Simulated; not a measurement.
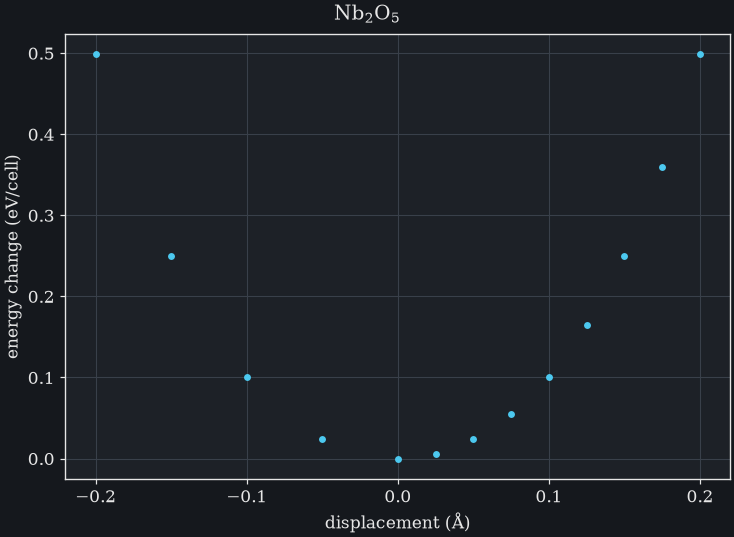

Plotted: energy change against displacement for Nb₂O₅, space group C2/m (No. 12).

Starting cell:
```yaml
crystal:
  lattice:
    - [6.43409, -1.91020, 0.01018]
    - [6.43409, 1.91020, 0.01018]
    - [-0.05191, 0.00000, 3.95799]
  atoms:
    - { symbol: Nb, position: [0.85338, 0.85338, 0.93762] }
    - { symbol: Nb, position: [0.14662, 0.14662, 0.06238] }
    - { symbol: O, position: [0.85114, 0.85114, 0.48675] }
    - { symbol: O, position: [0.14886, 0.14886, 0.51325] }
    - { symbol: O, position: [0.00000, 0.00000, 0.00000] }
    - { symbol: O, position: [0.68485, 0.68485, 0.00376] }
    - { symbol: O, position: [0.31515, 0.31515, 0.99624] }
```

Method: all atoms of one element of a crystal moved along a line, all else fixed, by plane-wave density functional theory with PAW datasets, free energies less that of the undisturbed cell, pressure positive in compression; scalar-relativistic. Level: PBEsol, no spin polarisation.

wave cutoff 420 eV; k mesh 8×8×8; occupations Gaussian; smearing width 0.05 eV; k shift (0, 0, 0) (mesh steps); start relaxed; moved element Nb; direction (1, 0, 0) (Cartesian unit vector).

The points at displacement −0.15, −0.05, 0.1 and 0.2 follow from computed ones by symmetry.

From this curve and the settings, what does the calculation give for the force along the direction (sum over moved atoms), pressure and gap on the k mesh at the same points?

The force along the direction (sum over moved atoms) falls from 6.2 eV/Å at displacement −0.200 Å to −6.2 eV/Å at 0.200 Å, and changes sign near 0.000 Å. The pressure goes from 4.107 GPa at displacement −0.200 Å to 4.107 GPa at 0.200 Å, not monotonically, with a low of −0.008 GPa at 0.000 Å. The gap on the k mesh stays open and runs from 2.026 eV at displacement −0.200 Å to 2.026 eV at 0.200 Å, with its largest value, 2.175 eV, at 0.000 Å.

```json
{"displacement (Å)": "-0.200", "force along the direction (sum over moved atoms) (eV/Å)": "6.2", "pressure (GPa)": "4.107", "gap on the k mesh (eV)": "2.026"}
{"displacement (Å)": "-0.150", "force along the direction (sum over moved atoms) (eV/Å)": "3.9", "pressure (GPa)": "2.253", "gap on the k mesh (eV)": "2.087"}
{"displacement (Å)": "-0.100", "force along the direction (sum over moved atoms) (eV/Å)": "2.2", "pressure (GPa)": "0.978", "gap on the k mesh (eV)": "2.135"}
{"displacement (Å)": "-0.050", "force along the direction (sum over moved atoms) (eV/Å)": "1.0", "pressure (GPa)": "0.236", "gap on the k mesh (eV)": "2.165"}
{"displacement (Å)": "0.000", "force along the direction (sum over moved atoms) (eV/Å)": "0.0", "pressure (GPa)": "-0.008", "gap on the k mesh (eV)": "2.175"}
{"displacement (Å)": "0.025", "force along the direction (sum over moved atoms) (eV/Å)": "-0.5", "pressure (GPa)": "0.053", "gap on the k mesh (eV)": "2.172"}
{"displacement (Å)": "0.050", "force along the direction (sum over moved atoms) (eV/Å)": "-1.0", "pressure (GPa)": "0.236", "gap on the k mesh (eV)": "2.165"}
{"displacement (Å)": "0.075", "force along the direction (sum over moved atoms) (eV/Å)": "-1.5", "pressure (GPa)": "0.543", "gap on the k mesh (eV)": "2.152"}
{"displacement (Å)": "0.100", "force along the direction (sum over moved atoms) (eV/Å)": "-2.2", "pressure (GPa)": "0.978", "gap on the k mesh (eV)": "2.135"}
{"displacement (Å)": "0.125", "force along the direction (sum over moved atoms) (eV/Å)": "-3.0", "pressure (GPa)": "1.547", "gap on the k mesh (eV)": "2.113"}
{"displacement (Å)": "0.150", "force along the direction (sum over moved atoms) (eV/Å)": "-3.9", "pressure (GPa)": "2.253", "gap on the k mesh (eV)": "2.087"}
{"displacement (Å)": "0.175", "force along the direction (sum over moved atoms) (eV/Å)": "-4.9", "pressure (GPa)": "3.105", "gap on the k mesh (eV)": "2.058"}
{"displacement (Å)": "0.200", "force along the direction (sum over moved atoms) (eV/Å)": "-6.2", "pressure (GPa)": "4.107", "gap on the k mesh (eV)": "2.026"}
```

Timing: 9 of the runs behind this (PBEsol single point; inputs of 7 atoms) took 13 to 21 s of wall time each (median 14 s), on 2 threads of Intel Xeon 6975P-C (Granite Rapids) or Intel Xeon at 2.7 GHz. Launch command: `dft run input.yaml --threads 2 --pin off --max-ram 5120MiB --backend cpu --events-out ev --progress --plain --runs-dir out`. The hosts were shared, so the times are rough. The program was a development build.
